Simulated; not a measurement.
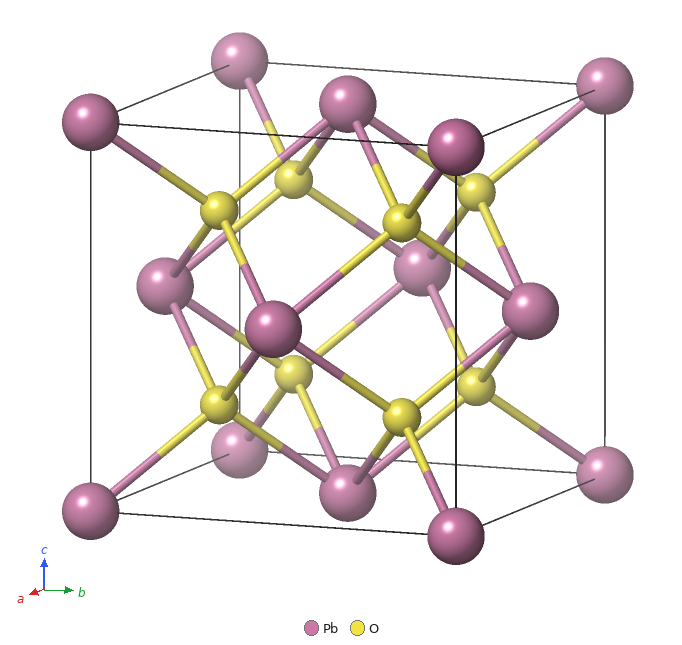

We look at a ball-and-stick model of the crystal slightly off an axis. Lines trace the edges of the conventional unit cell. Cell: a = 5.41 Å, b = 5.41 Å, c = 5.41 Å, α = 90.00°, β = 90.00°, γ = 90.00°.

The cell started as a structure as deposited in the Crystallography Open Database. Earlier steps of the study may have refined or changed the cell and positions. The program was used for an electronic-structure calculation on it.

### What structure is drawn here?

Chemical formula PbO2. The lattice is face-centred cubic and the space group Fm-3m (No. 225). Its structure type: fluorite (CaF₂ type). Atoms per cell: 12 (4 Pb, 8 O). The neighbours of Pb are eight O in a cubic arrangement at about 2.3 Å. About every O there are four Pb in a tetrahedral arrangement at about 2.3 Å. The bonds build a three-dimensional framework.

The numbers come from DFT PBE, scalar-relativistic, plane waves, PAW, using E_cut = 420 eV, k-points about 0.14 Å⁻¹ apart, Gaussian smearing of 0.1 eV, no spin polarisation.

### Predict the gap.

No gap: in this calculation bands cross the Fermi level.

### Predict the Bader charges.

Pb +1.99 e; O -1.00 e.

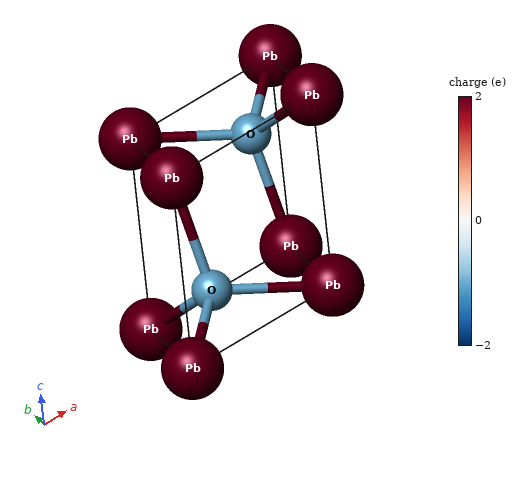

The atoms coloured by those charges. The run's cell of 3 atoms is drawn, so axes and origin can differ from the first picture.

### Has the structure come to rest?

Yes. All forces vanish to within 0.01 eV/Å. The pressure is 0.0 GPa, close to zero.

Timing: the PBE single point behind this (3 atoms in its input) took 32 s of wall time on one thread of Intel Xeon Platinum 8488C (Sapphire Rapids). Command: `dft run input.yaml --threads 1 --pin off --max-ram 2560MiB --backend cpu --events-out ev --progress --plain --runs-dir out`. The host was shared, and the program was a development build.
